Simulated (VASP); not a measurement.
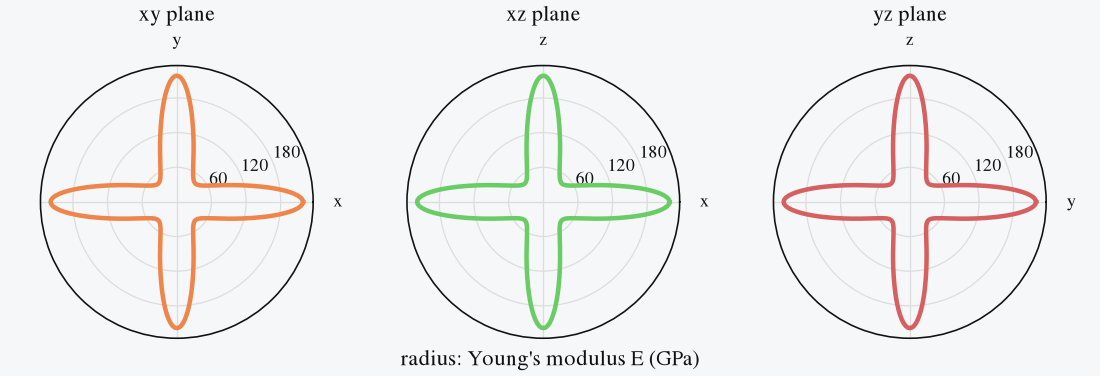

The picture above shows the Young's modulus as a function of direction in the xy, xz and yz planes for YS, space group Fm-3m (No. 225).

Starting cell:
```xyz
2
Lattice="0.0000 2.7297 2.7297 2.7297 0.0000 2.7297 2.7297 2.7297 0.0000" Properties=species:S:1:pos:R:3 pbc="T T T"
Y     2.7297    2.7297    2.7297
S     0.0000    0.0000    0.0000
```

Calculation (VASP 6.6.1): plane-wave DFT, no spin polarisation; elastic constants in Voigt order on the axes of the given cell. Level: PBEsol.

k mesh 10×10×10; occupations Gaussian; smearing width 0.02 eV; potentials VASP PAW PBE potentials, recommended; wave cutoff 700 eV.

This calculation gives: bulk modulus 103.3 GPa, shear modulus 32.3 GPa, least Young's modulus over all directions 35.8 GPa and largest 218.7 GPa.

Now the level changes from PBEsol to PBEsol with D3(BJ), and the cell is that level's own (19.69 against 20.34 Å³/atom). The second calculation uses wave cutoff 520 eV. What happens?

The bulk modulus rises from 103.3 to 111.5 GPa (+7.9 %), the shear modulus rises from 32.3 to 34.8 GPa (+7.7 %), the least Young's modulus over all directions falls from 35.8 to 33.4 GPa (−6.7 %) and the largest rises from 218.7 to 251.4 GPa (+15 %).

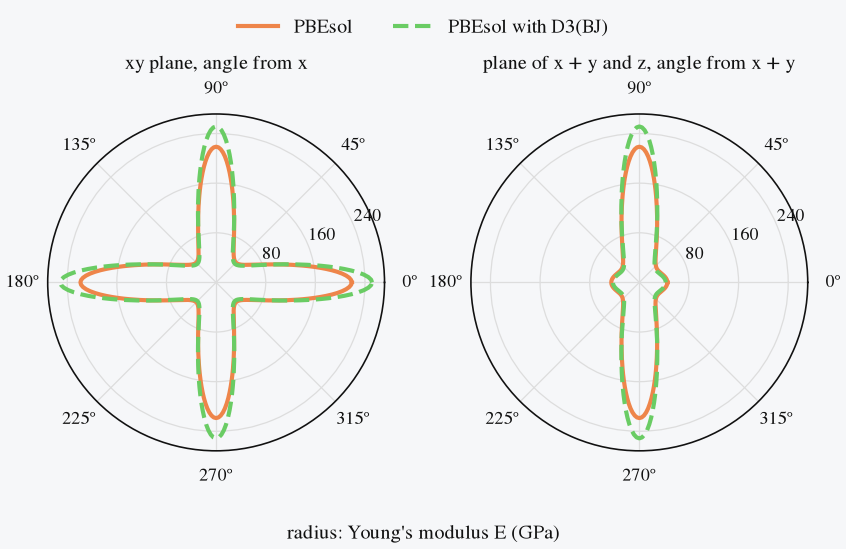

The two results together.

Wall times with 2 atoms in the input: PBEsol+D3(BJ) single point, 29 min on one MPI rank of AMD EPYC 7R13 (Zen 3); PBEsol single point, 54 min on one MPI rank of Intel Xeon Platinum 8259CL (Skylake/Cascade Lake). Launch command: `mpirun -np 1 vasp_std > vasp.out`. Each time covers all that its run computed. The hosts were shared with other jobs.
